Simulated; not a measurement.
## Electronic structure of MnS2 in real space

```xyz
24
Lattice="6.0970 0.0000 0.0000 0.0000 6.0970 0.0000 0.0000 0.0000 12.1940" Properties=species:S:1:pos:R:3 pbc="T T T"
Mn    0.0000    0.0000    0.0000
Mn    0.0000    0.0000    6.0970
Mn    3.0485    0.0000    3.0485
Mn    3.0485    0.0000    9.1455
Mn    3.0485    3.0485    0.0000
Mn    3.0485    3.0485    6.0970
Mn    0.0000    3.0485    3.0485
Mn    0.0000    3.0485    9.1455
S     2.4461    2.4461    2.4461
S     2.4461    2.4461    8.5431
S     0.6024    3.6509    5.4946
S     0.6024    3.6509   11.5916
S     5.4946    0.6024    3.6509
S     5.4946    0.6024    9.7479
S     3.6509    5.4946    0.6024
S     3.6509    5.4946    6.6994
S     3.6509    3.6509    3.6509
S     3.6509    3.6509    9.7479
S     5.4946    2.4461    0.6024
S     5.4946    2.4461    6.6994
S     0.6024    5.4946    2.4461
S     0.6024    5.4946    8.5431
S     2.4461    0.6024    5.4946
S     2.4461    0.6024   11.5916
```

Space group Pa-3; computed pressure about 2 GPa in this cell; the SCF solution may not be the lowest one; Hubbard U of 2 eV on Mn d only; the program warned that another magnetic order may lie lower; spin-polarised.

The calculation used DFT PBE+U, scalar-relativistic, plane waves, PAW.

The density is the valence pseudo-density of a PAW calculation; it isn't the true density close to the nuclei.

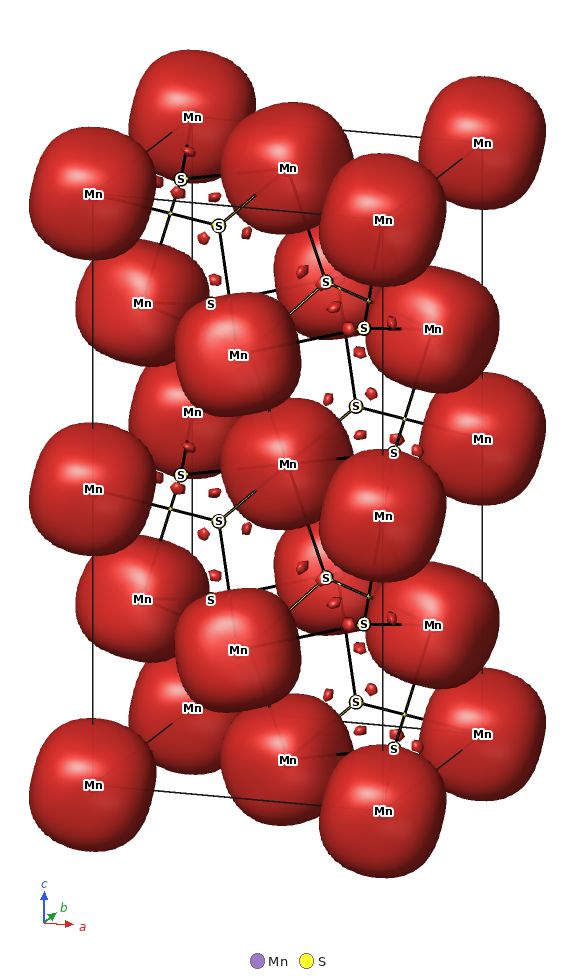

Figure 1. Isosurface of the spin density (up minus down) at +0.04 e/Å³ (red), seen slightly off an axis. Sticks mark near contacts.

Which atoms carry the moments, and with what signs?

Answer. The spin density sits on Mn: +4.4 μB (×8) in one cell of 24 atoms, with smaller moments on S (up to +0.07 μB): parallel moments (a ferromagnetic arrangement) in this solution. The cell of the calculation (24 atoms) carries 40.0 μB of net spin moment.

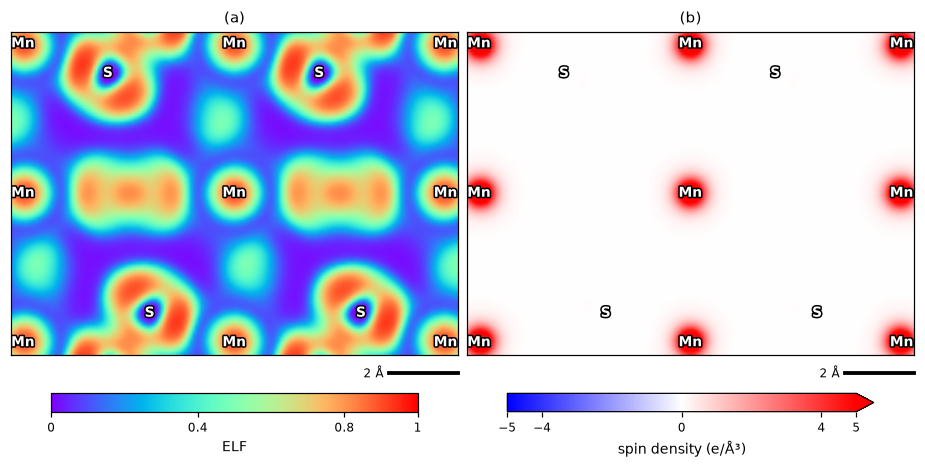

Figure 2. (a) ELF; (b) spin density (up minus down) on the (110) plane of the calculation cell.

What does the map show?

Answer.
- The plane passes through Mn and S nuclei.
- Atoms just off the plane (S, 0.9 Å away) can leave unmarked features too.
- Mn–S (2.59 Å): the ELF peaks at about 0.95 in the valence shell of S, 0.8 Å from its nucleus, and is about 0.50 at the midpoint.
- The features right at Mn lie inside the PAW spheres, where the map follows smoothed inner orbitals and isn't to be read closely.

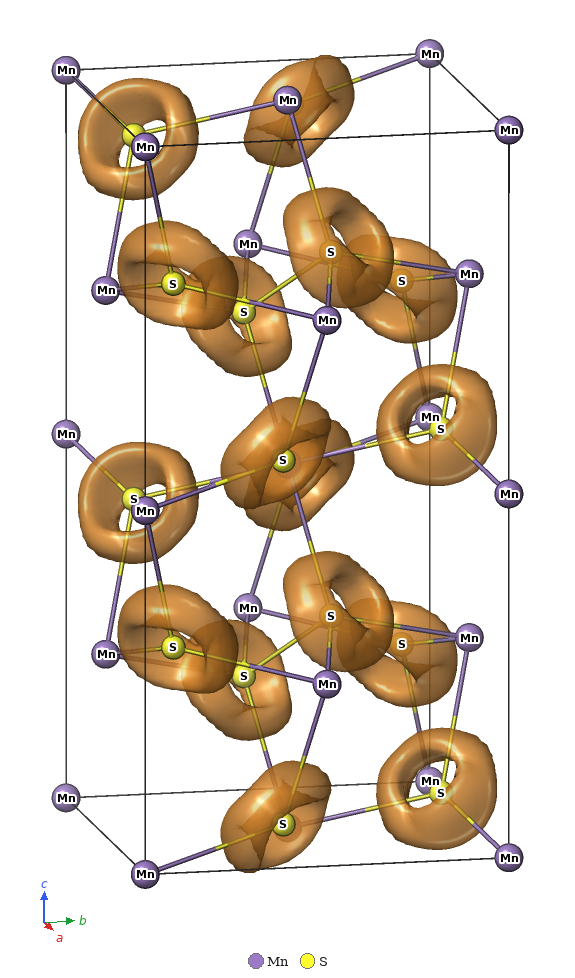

Figure 3. Isosurface of the ELF at 0.85 (orange), seen slightly off an axis. Only the valence region is drawn (cores and ρ < 0.01 e/Å³ removed). Sticks mark near contacts.

Identify the bonds, lone pairs and shells in this picture.

Answer. The surface consists of 16 regions wrapped around S (the valence shell of each), counted in one cell of 24 atoms. Regions shared between cells count once. Along the contacts the grid gives the following. S–S (2.09 Å): the ELF peaks at about 0.80 between the atoms: a shared electron pair.

The PBE+U single point behind this (24 atoms in its input) needed 52 s of wall time on 8 threads of Intel Xeon Platinum 8488C (Sapphire Rapids), with a peak memory of 4.3 GiB. Command: `dft run input.yaml --threads 8 --pin off --max-ram 16384MiB --backend cpu --events-out ev --progress --plain --runs-dir out`. The host was shared, so the time is rough. The program was a development build.
